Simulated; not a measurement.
# Run report: Al$_{2}$Cu, single-point calculation

Al$_{2}$Cu (I4/mmm, 6 atoms in the cell), computed with DFT, PBEsol, plane waves, PAW, no spin polarisation.

The structure derives from a Materials Project entry. Some settings of this run were made unusual or wrong on purpose. Figures and captions count atoms from 1; the log counts them from 0 in places.

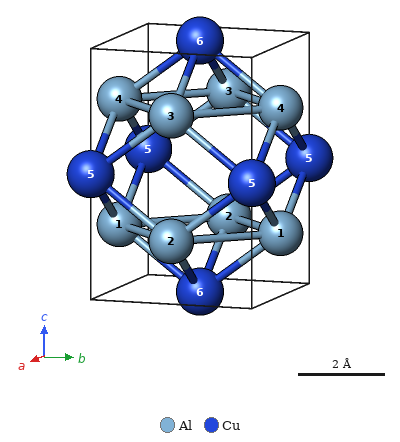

**Figure 1.** The input geometry (ball-and-stick view of the cell of the calculation, seen slightly off an axis; atoms are numbered from 1 in the order of the input).

**Input file**
```yaml
crystal:
  lattice:
    - [2.8336046379, 2.8336046379, 0.0]
    - [-2.8336046379, 2.8336046379, 0.0]
    - [0.0, 0.0, 5.9554119407]
  atoms:
    - { symbol: Al, position: [0.5, 0.0, 0.25] }
    - { symbol: Al, position: [0.0, 0.5, 0.25] }
    - { symbol: Al, position: [0.0, 0.5, 0.75] }
    - { symbol: Al, position: [0.5, 0.0, 0.75] }
    - { symbol: Cu, position: [0.0, 0.0, 0.5] }
    - { symbol: Cu, position: [0.5, 0.5, 0.0] }
basis:
  ecutwfc: 420
kpoints:
  mp_grid: { grid: [10, 10, 6] }
hamiltonian:
  xc: pbesol
scf:
  occupations: { method: methfessel_paxton, width: 5.0 }
  max_iter: 100
output:
  forces: true
  eigenvalues: true
  stress: true
```

Launched with:
```bash
dft run input.yaml --threads 1 --pin off --max-ram 2560MiB --backend cpu --events-out ev --progress --plain --runs-dir out
```

**The program's output**
```
band count auto-derived: 65 (N_el = 50.0; filled up to band 25; 31 by the electrons, moments and atoms)
Engine: dft, x86_64-unknown-linux-gnu
Pseudopotentials: kind: paw
Pseudopotential: Al, paw, valence charge 3, recommended cutoff 420 eV (normal), Al.paw
Pseudopotential: Cu, paw, valence charge 19, recommended cutoff 420 eV (normal), Cu.paw
Functional definition: PBEsol
  exchange = pbesol_x
  correlation = pbesol_c
Crystal: 6 atoms, lattice volume = 95.636 Å³
Basis set: ecut = 420 eV, 1843 PW (Γ), exchange–correlation on 54×54×80 points (8 copies of the dense FFT grid, shifted against one another)
Bands: 65, of which v1, the nominal top of the filled ones, is band 25 counted from 1 (24 counted from 0)
Symmetry: 32 space group operations
Space group: I4/mmm (ITA 139), of the structure as read, at distance tolerance 4.6e-5 Å
k-points: 84 of 600
Non-local potential: Al, projectors of the file, l = 0: 2, l = 1: 2, l = 2: 1
Non-local potential: Cu, projectors of the file, l = 0: 3, l = 1: 2, l = 2: 3, l = 3: 1
PAW form: soft (Blöchl's): semilocal exchange-correlation on the pseudo side does not see the compensation charge
PAW frozen core: Al, regenerated for the run's functional, and the local potential with it (the file was generated under x = pbe(κ = 0.804, μ = 0.2195149727645171), c = pbe(β = 0.06672455060314922))
PAW frozen core: Cu, regenerated for the run's functional, and the local potential with it (the file was generated under x = pbe(κ = 0.804, μ = 0.2195149727645171), c = pbe(β = 0.06672455060314922))
PAW one-centre angular grid: Al, 110 points (default); XC on 64 Gauss nodes
PAW one-centre angular grid: Cu, 590 points (default); XC on 64 Gauss nodes
Initial density: superposition of atomic densities (neutral atoms: chi_scale 0, normalization atom), corrected by the library's trained network
Initial wavefunctions: pseudopotential atomic-orbital guess
Functional: x = pbesol(κ = 0.804, μ = 0.12345679012345678), c = pbesol(β = 0.046)
SCF iter   1: F=—  HF=-15273.689906 eV  |F-HF|=—  |Δ(HF+E_count)|=         —  Δρ=8.30e-3  dr2=5.28e-2  ethr=1.77e-3  ⟨swp⟩=9.4  Hψ=32268  notcnv=0
preconditioner: auto → Kerker (q_TF=auto, 2.449 Å⁻¹)  [metal: Δε(μ)=0.019 eV  Ē_g=17.651 eV  σ=5.000 eV  W_gap=0.00  n_scr=20 (ndim 8)  ℏωp=22.1 eV  f_vac=0.001  D(μ)=2.83/eV (n_scr^D=20)]
SCF iter   2: F=—  HF=-15273.685702 eV  |F-HF|=—  |Δ(HF+E_count)|=   4.20e-3  S|Δr|=    0.00e0  Δρ=2.94e-3  dr2=1.02e-2  ethr=1.06e-4  ⟨swp⟩=1.0  Hψ=6300  notcnv=0
SCF iter   3: F=—  HF=-15273.685199 eV  |F-HF|=—  |Δ(HF+E_count)|=   5.03e-4  S|Δr|=    0.00e0  Δρ=1.29e-3  dr2=2.49e-3  ethr=2.03e-5  ⟨swp⟩=1.0  Hψ=5460  notcnv=0
SCF iter   4: F=—  HF=-15273.685088 eV  |F-HF|=—  |Δ(HF+E_count)|=   1.11e-4  S|Δr|=    0.00e0  Δρ=2.18e-4  dr2=6.70e-5  ethr=4.98e-6  ⟨swp⟩=1.0  Hψ=5460  notcnv=0
SCF iter   5: F=—  HF=-15273.685010 eV  |F-HF|=—  |Δ(HF+E_count)|=   7.71e-5  S|Δr|=    0.00e0  Δρ=7.70e-5  dr2=8.53e-6  ethr=1.34e-7  ⟨swp⟩=1.0  Hψ=5477  notcnv=0
SCF iter   6: F=—  HF=-15273.685010 eV  |F-HF|=—  |Δ(HF+E_count)|=   5.87e-8  S|Δr|=    0.00e0  Δρ=2.81e-5  dr2=1.29e-6  ethr=1.71e-8  ⟨swp⟩=1.0  Hψ=5461  notcnv=0
SCF iter   7: F=—  HF=-15273.685010 eV  |F-HF|=—  |Δ(HF+E_count)|=   4.80e-7  S|Δr|=    0.00e0  Δρ=6.44e-6  dr2=3.08e-8  ethr=2.00e-10  ⟨swp⟩=5.0  Hψ=19625  notcnv=0
SCF iter   8: F=-15273.685010 eV  HF=-15273.685010 eV  |F-HF|=4.41e-9  |Δ(HF+E_count)|=   3.38e-8  S|Δr|=    0.00e0  Δρ=1.46e-6  dr2=1.43e-9  ethr=6.16e-11  ⟨swp⟩=3.0  Hψ=11030  notcnv=0
SCF 1 converged in 8 iterations: F = -15273.685010 eV  dr2 = 1.43e-9
  greatest PAW one-centre occupation: 1.000 electrons in one spin orbital (limit 2), on the Cu atom at site 5 (counted from 0), in its partial waves of l = 0
```

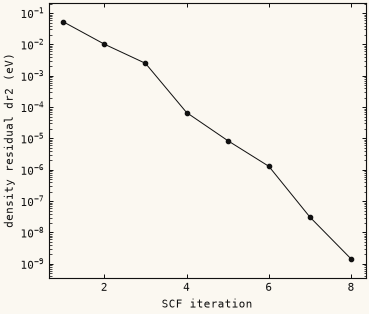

**Figure 2.** Convergence of the self-consistent field: density residual dr2 against the SCF iteration. The residual falls at every step.

```
SCF converged after 8 iterations
Stability not checked: this state was not tested for a lower state beside it, because cold or Methfessel-Paxton smearing, or corrected tetrahedra, fill the levels in a way that the test cannot read (fill_not_monotonic; see scf.lower_state_search)
Free energy (F): -15273.685010 eV
Harris-Foulkes:  -15273.685010 eV  (|F-HF|=4.41e-9)
Internal energy: -15277.286763 eV  (E = F + TS)
E sigma→0 (E₀):  -15274.585448 eV
Entropy (-TS):   3.601753 eV (600.292 meV/atom)
Fermi energy:    9.354514 eV
--- Per-component energies (eV) ---
  E_band       = -990.979131
  E_kinetic    = 691.270793
  E_local      = -11814.117445  (includes V_loc(G=0)·N_el)
  E_nonlocal   = 810.333048
  E_hartree    = 5281.567963
  E_xc         = -337.663449
  E_vxc        = -350.110718  (∫ρ·V_xc dr)
  E_paw        = -5059.551793  (= ΣΔE_a)
  E_vpaw       = -891.493785  (= ΣTr[D̂ρ^β])
  E_aug_tail   = 0.000512  (compensation charges beyond the density's cutoff)
  E_ewald      = -4849.615353
  E_core_change = 0.488960  (= ΣΔE_core)
  E_smearing   = 3.601753  (= −TS)
  E_closure    = -0.000000  (closes the sum)
  Σ components = -15273.685010   (vs F -15273.685010, Δ=0.00e0)
--- Forces (eV/Å), atoms counted from 1 ---
  atom   1  Al    -0.00000000     0.00000000     0.00000000
  atom   2  Al     0.00000000    -0.00000000     0.00000000
  atom   3  Al    -0.00000000     0.00000000     0.00000000
  atom   4  Al     0.00000000    -0.00000000    -0.00000000
  atom   5  Cu    -0.00000000     0.00000000     0.00000000
  atom   6  Cu     0.00000000     0.00000000     0.00000000
  max |Σ_I F_I| component: 3.47e-17 eV/Å
--- Stress (GPa, compression-positive) ---
        0.068934       0.000000       0.000000
        0.000000       0.068934       0.000000
        0.000000       0.000000      -3.078082
  P = ⅓ Tr σ = -0.9801 GPa (-9.801 kbar)
--- Band table (eV; the first three rows and the last of 84) ---
  k-point 0: bands = ["-104.3599", "-104.3599", "-61.8728", "-61.8727", "-61.8565", "-61.8565", "-61.8565", "-61.8565", "-1.0682", "2.6165", "3.2318", "4.1602", "4.6127", "4.6127", "4.6511", "5.1103", "5.1103", "5.1466", "5.2247", "5.3416", "5.3609", "7.3777", "7.3777", "9.8973", "10.8385", "11.7385", "11.9063", "11.9063", "12.1291", "12.1291", "12.4400", "13.3433", "15.0760", "16.1350", "16.6119", "16.6119", "16.8325", "16.8614", "18.0898", "19.8929", "19.8929", "20.6416", "20.6416", "21.2580", "22.2981", "23.2109", "23.2109", "24.0415", "24.1873", "24.5198", "25.0007", "25.0007", "25.3596", "26.7674", "29.4161", "29.6015", "29.6015", "30.7332", "31.5216", "33.4361", "33.4541", "33.7888", "33.7888", "33.8519", "33.9916"]
  k-point 1: bands = ["-104.3599", "-104.3599", "-61.8728", "-61.8727", "-61.8565", "-61.8565", "-61.8565", "-61.8565", "-0.9523", "1.7309", "4.0950", "4.1929", "4.6184", "4.6334", "4.6334", "5.0544", "5.0544", "5.1223", "5.2338", "5.3517", "5.5849", "7.5514", "7.5514", "9.9650", "10.7449", "10.7449", "10.9248", "11.2043", "11.8154", "13.4595", "13.4595", "13.7302", "14.1820", "16.7388", "16.7388", "16.9206", "17.2165", "17.8532", "17.9704", "19.0294", "19.0294", "20.3788", "21.1210", "21.1210", "22.1092", "22.1092", "22.6057", "23.0154", "24.4051", "24.8682", "26.1190", "26.3532", "26.8732", "26.8732", "28.5947", "28.5947", "30.5943", "30.7723", "31.2630", "31.4642", "32.4379", "32.7308", "34.6662", "34.9178", "34.9178"]
  k-point 2: bands = ["-104.3599", "-104.3599", "-61.8728", "-61.8727", "-61.8565", "-61.8565", "-61.8565", "-61.8565", "-0.6060", "0.7537", "4.2827", "4.5286", "4.6957", "4.6957", "4.7012", "4.9287", "4.9287", "5.0500", "5.2586", "5.3267", "6.6013", "8.0292", "8.0292", "9.6541", "9.6541", "9.8473", "10.1746", "11.0897", "11.1950", "12.4761", "15.0413", "15.0413", "15.5373", "17.0937", "17.1343", "17.1343", "17.6851", "17.9503", "17.9503", "18.5969", "18.7576", "19.3681", "19.3681", "19.6019", "21.9053", "22.5579", "23.3370", "23.3370", "23.6479", "25.8378", "26.6321", "26.8064", "26.8064", "28.3080", "29.1190", "29.3904", "29.6285", "29.6285", "30.8711", "31.1306", "31.3207", "32.8049", "34.4243", "35.4600", "35.4600"]
  k-point 83: bands = ["-104.3599", "-104.3599", "-61.8727", "-61.8727", "-61.8566", "-61.8566", "-61.8566", "-61.8566", "3.6394", "3.6394", "3.6394", "3.6394", "3.9949", "3.9949", "4.3498", "4.3498", "5.1800", "5.1800", "5.4405", "5.4405", "5.6210", "5.6210", "5.6210", "5.6210", "6.6634", "6.6634", "12.9176", "12.9176", "12.9176", "12.9176", "13.7712", "13.7712", "14.1988", "14.1988", "20.9892", "20.9892", "21.1612", "21.1612", "21.6685", "21.6685", "21.6685", "21.6685", "22.7272", "22.7272", "22.7272", "22.7272", "24.6950", "24.6950", "25.4508", "25.4508", "27.0360", "27.0360", "27.8870", "27.8870", "27.9036", "27.9036", "27.9036", "27.9036", "29.7619", "29.7619", "30.9129", "30.9129", "31.2569", "31.2569", "31.2569"]
```

**What the run reported**

- outcome: converged
- space group (tolerance 0.01 Å): I4/mmm (139)
- electrons treated: 50
- free energy: −15273.6850 eV
- Fermi energy: 9.355 eV
- gap on the k-point mesh: none (metallic)
- pressure: −0.98 GPa
- largest force (length of the vector): under 0.001 eV/Å
- hardware: 1 thread of Intel Xeon @ 2.50GHz (Skylake/Cascade Lake), 32 GiB of memory available, shared host
- wall time: 23 s
- peak memory: 0.68 GiB

**Diagnosis**

The input was spoiled on purpose: a smearing of electronvolts (`scf.occupations`). So wide a smearing fills empty bands and washes out gaps and moments. The run converged all the same; its numbers are those of the faulty input and shouldn't be used.
